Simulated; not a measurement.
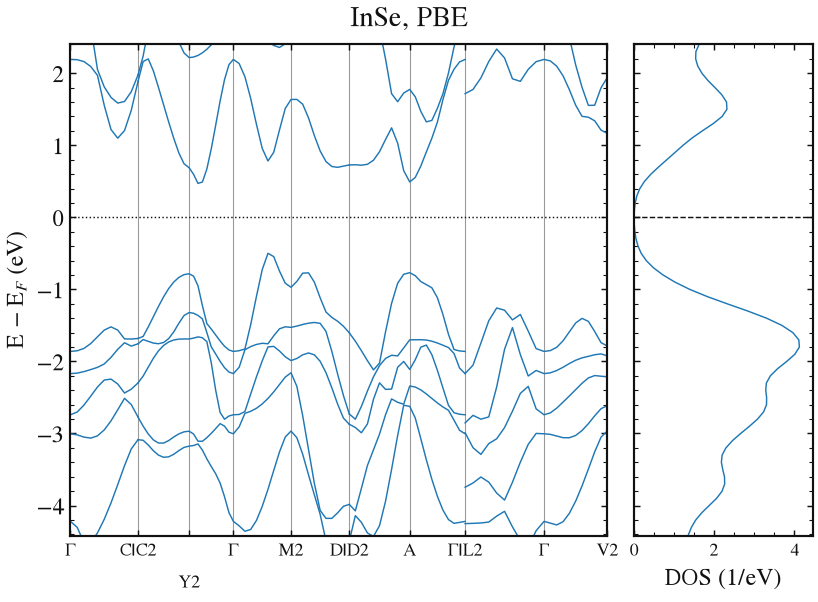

Band structure and density of states. Energies are counted from the Fermi level. The DOS curve is built from the levels of the k mesh with Gaussians 0.55 eV wide, which also blur the band edges; ripples of that width can come from the mesh.

The input:

```
crystal:
  lattice:
    - [5.8791337507, -2.0549058466, 0.068143251]
    - [5.8791337507, 2.0549058466, 0.068143251]
    - [-1.683320267, 0.0, 4.3858737115]
  atoms:
    - { symbol: In, position: [0.1131988104, 0.1131988104, 0.9651314868] }
    - { symbol: In, position: [0.8868011896, 0.8868011896, 0.0348685132] }
    - { symbol: Se, position: [0.3425801077, 0.3425801077, 0.3509444884] }
    - { symbol: Se, position: [0.6574198923, 0.6574198923, 0.6490555116] }
kpoints:
  mp_grid: { grid: [6, 6, 6] }
  band_path:
    path:
      - [[0.0, 0.0, 0.0], [-0.2847313085819, 0.2847313085819, 1.072832420955e-17]]
      - [[-0.7152686914181, -0.2847313085819, 3.406062703973e-17], [-0.5, -0.5, 3.406062703973e-17], [0.0, 0.0, 0.0], [-0.5, -0.5, 0.5], [-0.7454766968705, -0.2545233031295, 0.5]]
      - [[-0.2545233031295, 0.2545233031295, 0.5], [-5.165361979214e-19, -2.086918626743e-19, 0.5], [0.0, 0.0, 0.0]]
      - [[-0.5, -2.607910028558e-17, 0.5], [0.0, 0.0, 0.0], [-0.5, -4.283746776001e-17, 2.586518763504e-17]]
    npoints: 10
hamiltonian:
  xc: pbe
scf:
  occupations: { method: fermi_dirac, width: 0.02 }
  n_extra_bands: 5
output:
  forces: true
  stress: true
  eigenvalues: true
```

System: InSe, space group C2/m, 4 atoms in the primitive cell, relaxed with r2SCAN+rVV10.

Computed with an electronic-structure code: PBE, built-in PAW set, no spin polarisation, no spin-orbit coupling, 6×6×6 k mesh, 420 eV cutoff, Fermi-Dirac smearing of 0.02 eV.

Metal, semiconductor or insulator, and what is the gap?

A semiconductor. The gap along this path is 0.97 eV and indirect, from the valence-band top between Γ and M2 to the conduction-band bottom between Y2 and Γ; the smallest direct gap is 1.26 eV, at A. At A the lowest conduction band lies only 0.02 eV higher.

What are the direct gaps at Γ, V2 and A?

The direct gaps are 4.05 eV at Γ, 2.95 eV at V2 and 1.26 eV at A.

Spin-orbit coupling is left out, which matters for In and Se. LDA, GGA and most meta-GGA functionals understate gaps. The cell comes from a database of computed structures, and whether it is the stable form of this composition wasn't checked.

Timing: the PBE band structure behind this (4 atoms in its input) took 12 s of wall time on 2 threads of Arm Neoverse V1, with a peak memory of 0.5 GiB. The command was `dft run input.yaml --threads 2 --pin off --max-ram 2211MiB --backend cpu --events-out ev --progress --plain --runs-dir out`. The host was shared with other jobs. The program was a development build.
